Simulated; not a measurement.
Run report: Hg, geometry relaxation

Hg (1 atom in the cell), computed with DFT PBE+D3(BJ), scalar-relativistic, plane waves, PAW, no spin polarisation.

The structure derives from a Materials Project entry.

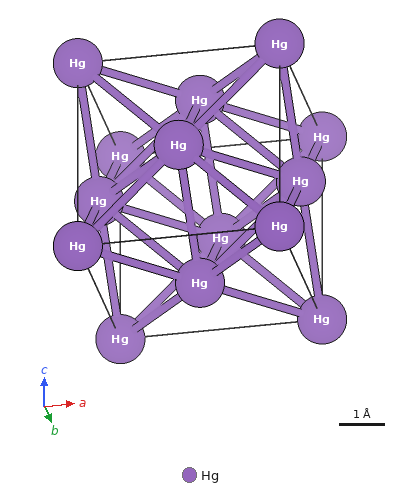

Figure 1. The input geometry (ball-and-stick view of the cell 4 times as large as that of the calculation, set on its symmetry axes, seen at an oblique angle).

Key numbers:

```tsv
quantity	value
outcome	converged
space group (tolerance 0.01 Å)	Fm-3m (225)
electrons treated	20
free energy	−13813.8270 eV
Fermi energy	13.677 eV
gap on the k-point mesh	none (metallic)
pressure	−0.03 GPa
final volume	24.87 Å³
largest force (length of the vector) at the end	under 0.001 eV/Å
final cell	a = 3.277 Å, b = 3.277 Å, c = 3.277 Å, α = 60.00°, β = 60.00°, γ = 60.00°
hardware	1 thread of Intel Xeon (Granite Rapids), 128 GiB of memory available, shared host
wall time	3.2 s
peak memory	0.37 GiB
```

Notes:

Spin–orbit coupling is left out, which matters for Hg.

Input:
```yaml
crystal:
  lattice:
    - [0.0, 2.3168736644, 2.3168736644]
    - [2.3168736644, 0.0, 2.3168736644]
    - [2.3168736644, 2.3168736644, 0.0]
  atoms:
    - { symbol: Hg, position: [0.0, 0.0, 0.0] }
basis:
  ecutwfc: 420
kpoints:
  mp_grid: { grid: [16, 16, 16] }
hamiltonian:
  xc: pbe
  dispersion: d3bj
scf:
  occupations: { method: gaussian, width: 0.1 }
output:
  forces: true
  stress: true
  eigenvalues: true
  write_density: true
  write_potential: true
  elf: true
  volumetric_format: npy
relax:
  adjacent_minimum: "off"
  f_tol: 0.005
  max_steps: 80
  cell: { stress_tol: 0.05 }
```

Command:
```bash
dft run input.yaml --threads 1 --pin off --max-ram 2560MiB --backend cpu --events-out ev --progress --plain --runs-dir out
```

Output:
```
Engine: dft, x86_64-unknown-linux-gnu
Pseudopotentials: kind: paw
Pseudopotential: Hg, paw, valence charge 20, recommended cutoff 420 eV (normal), Hg.paw
Functional definition: PBE
  parameter kappa = 0.804
  parameter beta = 0.06672455060314922
  exchange = pbe_x(kappa = kappa, mu = beta*pi^2/3)
  correlation = pbe_c(beta = beta)
Crystal: 1 atoms, lattice volume = 24.874 Å³
Basis set: ecut = 420 eV, 531 PW (Γ), exchange–correlation on 48×48×48 points (8 copies of the dense FFT grid, shifted against one another)
Bands: 14, of which v1, the nominal top of the filled ones, is band 10 counted from 1 (9 counted from 0)
Symmetry: 48 space group operations
Space group: Fm-3m (ITA 225), of the structure as read, at distance tolerance 2.9e-5 Å
k-points: 145 of 4096
Non-local potential: Hg, projectors of the file, l = 0: 3, l = 1: 2, l = 2: 2, l = 3: 1
PAW form: soft (Blöchl's): semilocal exchange-correlation on the pseudo side does not see the compensation charge
PAW one-centre angular grid: Hg, 590 points (default); XC on 64 Gauss nodes
Initial density: superposition of atomic densities (neutral atoms: chi_scale 0, normalization atom), corrected by the library's trained network
Initial wavefunctions: pseudopotential atomic-orbital guess
Functional: x = pbe(κ = 0.804, μ = 0.2195149727645171), c = pbe(β = 0.06672455060314922)
SCF iter   1: F=—  HF=-13813.826601 eV  |F-HF|=—  |Δ(HF+E_count)|=         —  Δρ=1.14e-3  dr2=2.25e-4  ethr=1.77e-3  ⟨swp⟩=5.0  Hψ=10428  notcnv=0
preconditioner: auto → none  [metal: Δε(μ)=0.046 eV  Ē_g=14.507 eV  σ=0.100 eV  W_gap=0.25  n_scr=8 (ndim 8)  ℏωp=25.8 eV  f_vac=0.000  D(μ)=0.43/eV (n_scr^D=0)  sad-step TF]
SCF iter   2: F=—  HF=-13813.826978 eV  |F-HF|=—  |Δ(HF+E_count)|=   3.77e-4  Δρ=7.51e-4  dr2=1.33e-4  ethr=1.12e-6  ⟨swp⟩=2.5  Hψ=4387  notcnv=0
SCF iter   3: F=—  HF=-13813.827011 eV  |F-HF|=—  |Δ(HF+E_count)|=   3.32e-5  Δρ=4.04e-4  dr2=3.65e-5  ethr=6.67e-7  ⟨swp⟩=2.0  Hψ=2898  notcnv=0
SCF iter   4: F=—  HF=-13813.826996 eV  |F-HF|=—  |Δ(HF+E_count)|=   1.54e-5  Δρ=5.71e-5  dr2=1.00e-6  ethr=1.83e-7  ⟨swp⟩=2.2  Hψ=3097  notcnv=0
iter 5 did not close the SCF: its close was put off for the readings that it lacked (scf_convergence_deferred on its scf_iter line)
SCF iter   5: F=-13813.826997 eV  HF=-13813.826997 eV  |F-HF|=1.55e-8  |Δ(HF+E_count)|=   7.98e-7  Δρ=1.09e-5  dr2=4.05e-8  ethr=5.01e-9  ⟨swp⟩=2.2  Hψ=2904  notcnv=0
SCF iter   6: F=-13813.826997 eV  HF=-13813.826997 eV  |F-HF|=3.64e-12  |Δ(HF+E_count)|=   2.53e-8  Δρ=1.43e-6  dr2=5.15e-10  ethr=2.03e-10  ⟨swp⟩=5.0  Hψ=10227  notcnv=0
SCF 1 converged in 6 iterations: F = -13813.826997 eV  dr2 = 5.15e-10
  greatest PAW one-centre occupation: 1.000 electrons in one spin orbital (limit 2), on the Hg atom at site 0 (counted from 0), in its partial waves of l = 0
relax step   1: F+E_penalty+E_count = -13813.82699683 eV  Δ(F+E_penalty+E_count) = +0.000e0 eV  max|allowed force component| = 0.000e0 eV/Å  Δτ_max = 0.0000 Å  P = -0.027 GPa  Ω = 24.874 Å³  (6 SCF iters, dr2 threshold 1.00e-7 eV, accepted)
Initial density: handed on by an earlier stage of this run
Initial wavefunctions: pseudopotential atomic-orbital guess (no wavefunctions were taken with the density)
iter 1 solved again at ethr=7.99e-10 eV; its pass at ethr=3.10e-3 eV (dr2=1.60e-7 eV) is discarded
SCF iter   1: F=—  HF=-13813.826997 eV  |F-HF|=—  |Δ(HF+E_count)|=         —  Δρ=1.46e-6  dr2=5.26e-10  ethr=7.99e-10  ⟨swp⟩=4.3  Hψ=17434  notcnv=0
preconditioner: auto → none  [metal: Δε(μ)=0.045 eV  Ē_g=14.504 eV  σ=0.100 eV  W_gap=0.25  n_scr=8 (ndim 8)  ℏωp=25.8 eV  f_vac=0.000  D(μ)=0.43/eV (n_scr^D=0)]
SCF iter   2: F=—  HF=-13813.826997 eV  |F-HF|=—  |Δ(HF+E_count)|=   2.62e-7  Δρ=6.89e-7  dr2=8.54e-11  ethr=2.63e-12  ⟨swp⟩=2.0  Hψ=3054  notcnv=0
SCF iter   3: F=—  HF=-13813.826997 eV  |F-HF|=—  |Δ(HF+E_count)|=  6.55e-11  Δρ=3.19e-7  dr2=2.02e-11  ethr=1.00e-12  ⟨swp⟩=1.3  Hψ=2190  notcnv=0
SCF iter   4: F=-13813.826997 eV  HF=-13813.826997 eV  |F-HF|=3.64e-12  |Δ(HF+E_count)|=  2.91e-11  Δρ=1.35e-7  dr2=3.64e-12  ethr=1.00e-12  ⟨swp⟩=5.1  Hψ=7203  notcnv=0
SCF 2 converged in 4 iterations: F = -13813.826997 eV  dr2 = 3.64e-12
relax step   2: F+E_penalty+E_count = -13813.82699683 eV  Δ(F+E_penalty+E_count) = -2.256e-10 eV  max|allowed force component| = 0.000e0 eV/Å  Δτ_max = 0.0000 Å  P = -0.027 GPa  Ω = 24.874 Å³  stress off target by 2.70e-2 GPa  SCF on the basis re-selected at this cell (its energy is not comparable with the rows above)  (4 SCF iters)
```

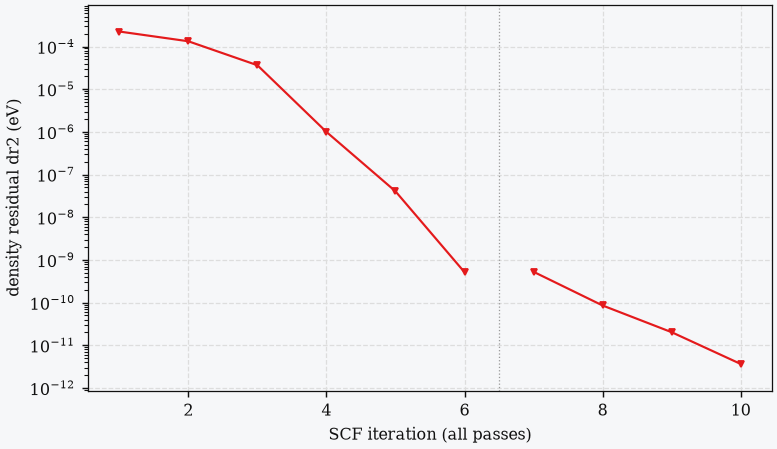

Figure 2. Convergence of the self-consistent field: density residual dr2 against the SCF iteration. The dotted lines part the SCF passes of the relaxation: geometry steps, rejected trials and re-solves on a re-selected basis. The passes take 6 and 4 iterations.

```
basis re-selected at this cell: Δ(F+E_penalty+E_count) = -2.256e-10 eV, ΔP = -0.000 GPa vs the last step (what re-selecting the basis moved, of the pressure what is left beyond the Pulay correction that the steps carried, after the strain that the cell walked since its last selection, with what the two solves' SCF thresholds leave and, on support functions, any second-order correction that the steps lacked; it is no measure of the basis error at this ecutwfc). This SCF's stress stands 2.70e-2 GPa from its target on what of the cell is left free (relax.cell.stress_tol is 5.00e-2 GPa) and its largest allowed force component is 0.00e0 eV/Å (relax.f_tol is 5.00e-3 eV/Å): within both
SCF converged after 4 iterations
Free energy (F): -13813.826997 eV
Harris-Foulkes:  -13813.826997 eV  (|F-HF|=3.64e-12)
Internal energy: -13813.824843 eV  (E = F + TS)
E sigma→0 (E₀):  -13813.825920 eV
Entropy (-TS):   -0.002153 eV (-2.153 meV/atom)
Fermi energy:    13.677078 eV
--- Per-component energies (eV) ---
  E_band       = -403.720185
  E_kinetic    = 604.772468
  E_local      = -2575.362856  (includes V_loc(G=0)·N_el)
  E_nonlocal   = 72.443330
  E_hartree    = 1100.137937
  E_xc         = -220.749656
  E_vxc        = -262.677737  (∫ρ·V_xc dr)
  E_paw        = -9945.099773  (= ΣΔE_a)
  E_vpaw       = -443.172149  (= ΣTr[D̂ρ^β])
  E_aug_tail   = 0.000928  (compensation charges beyond the density's cutoff)
  E_ewald      = -2849.546328
  E_disp       = -0.420893  (pairwise vdW)
  E_smearing   = -0.002153  (= −TS)
  E_closure    = 0.000000  (closes the sum)
  Σ components = -13813.826997   (vs F -13813.826997, Δ=0.00e0)
--- Forces (eV/Å), atoms counted from 1 ---
  atom   1  Hg    -0.00000000     0.00000000    -0.00000000
  max |Σ_I F_I| component: 2.14e-30 eV/Å
--- Stress (GPa, compression-positive) ---
       -0.027015      -0.000000       0.000000
       -0.000000      -0.027015       0.000000
        0.000000       0.000000      -0.027015
  P = ⅓ Tr σ = -0.0270 GPa (-0.270 kbar)
--- Band table (eV; the first three rows and the last of 145) ---
  k-point 0: bands = ["-100.8026", "-49.2355", "-49.2355", "-49.2355", "5.2069", "6.9727", "6.9727", "6.9727", "7.5448", "7.5448", "26.6785", "27.8773", "27.8773", "27.8773"]
  k-point 1: bands = ["-100.8026", "-49.2366", "-49.2357", "-49.2357", "5.3026", "6.9623", "6.9931", "6.9931", "7.5393", "7.5393", "26.4914", "27.0612", "27.8423", "27.8423"]
  k-point 2: bands = ["-100.8025", "-49.2396", "-49.2362", "-49.2362", "5.5740", "6.9507", "7.0436", "7.0436", "7.5326", "7.5326", "24.6406", "26.9912", "27.7164", "27.7164"]
  k-point 144: bands = ["-100.8015", "-49.2547", "-49.2547", "-49.2469", "6.6543", "6.9489", "6.9489", "7.5898", "8.1574", "13.9589", "16.7574", "16.7574", "18.8041", "31.1899"]
--- Relaxed structure (1 steps of the walk, 1 accepted, 1 SCFs on fresh bases) ---
  F+E_penalty+E_count = -13813.82699683 eV   max|allowed force component| = 0.000e0 eV/Å   (the final SCF, on the basis selected at the relaxed cell)
  cell:  # Å, volume = 24.8735 Å³
    - [0.0, 2.3168736644, 2.3168736644]
    - [2.3168736644, 0.0, 2.3168736644]
    - [2.3168736644, 2.3168736644, 0.0]
  atoms:
    - { symbol: Hg, position: [0.0, 0.0, 0.0] }
```

Trajectory as extended XYZ (Å, eV, eV/Å), 2 frames, from step=1 to step=2:
```
1
Lattice="0.0000 2.3169 2.3169 2.3169 0.0000 2.3169 2.3169 2.3169 0.0000" Properties=species:S:1:pos:R:3:forces:R:3 step=1 energy=-13813.82700 pressure_GPa=-0.03
Hg    0.0000    0.0000    0.0000    0.0000   0.0000   0.0000
1
Lattice="0.0000 2.3169 2.3169 2.3169 0.0000 2.3169 2.3169 2.3169 0.0000" Properties=species:S:1:pos:R:3:forces:R:3 step=2 energy=-13813.82700 pressure_GPa=-0.03
Hg    0.0000    0.0000    0.0000    0.0000   0.0000   0.0000
```

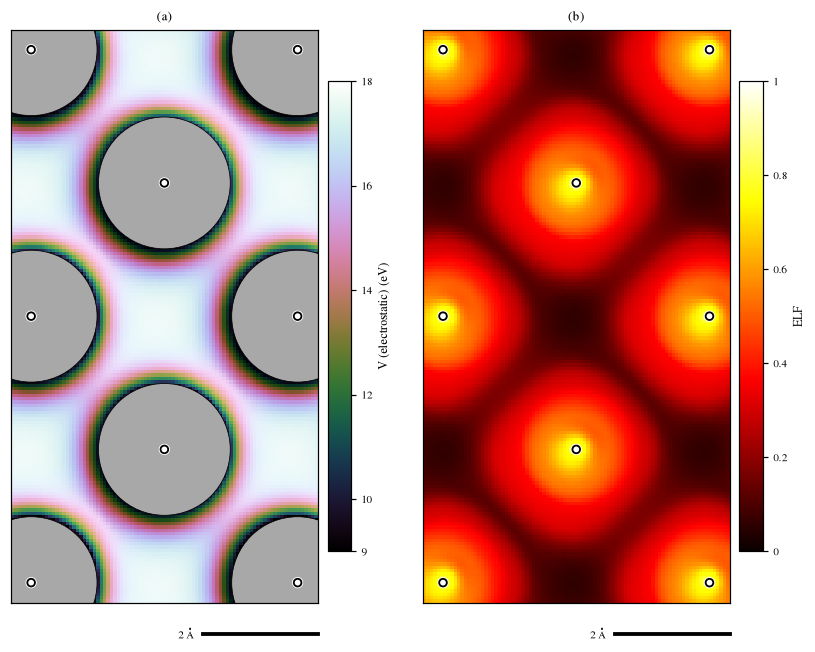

Figure 3. (a) electrostatic potential energy of an electron; (b) ELF on the (001) plane of the conventional cell. Circles mark the nuclei in the plane (Hg). Grey discs, where drawn, cover atomic cores. Atoms in the plane: Hg. Hg–Hg (3.28 Å): the ELF is about 0.15 at the midpoint (no localised pair between them). The strong features right at Hg lie inside the PAW spheres (semicore, d or f shells) and say nothing about bonding. Outside the cores the potential energy rises away from the atoms and is highest about 2.3 Å from the nearest atoms; outside the discs it spans about 8 eV, and its zero is arbitrary. The plotted fields are those of the smooth pseudo-waves, so they aren't physical inside the PAW spheres.

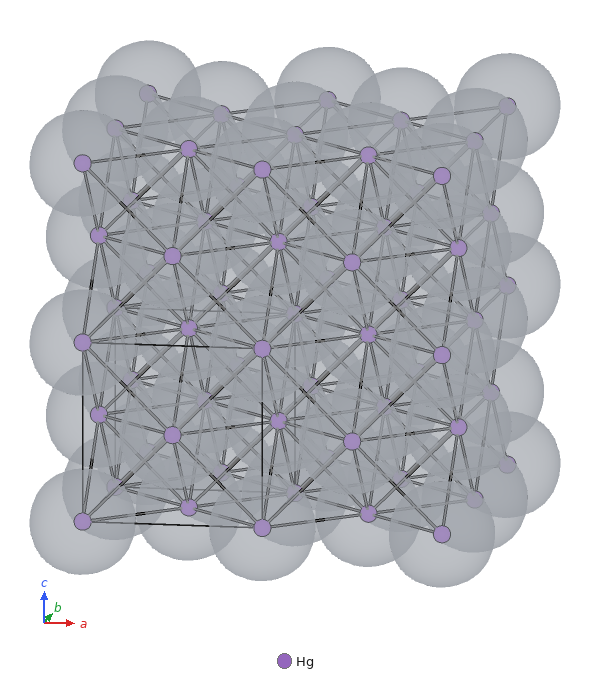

Figure 4. Isosurface of the valence charge density (pseudo) at 0.2 e/Å³ (grey), seen slightly off an axis. Sticks mark near contacts. The outline is the cell set on symmetry axes. At this value the density breaks into separate islands; it holds about 90 % of the electrons treated as valence (semicore included). It is pinched off along the Hg–Hg (3.28 Å) contacts. On the grid the lowest density along these lines, outside the cores, is 0.14 e/Å³ (Hg–Hg, 3.28 Å).
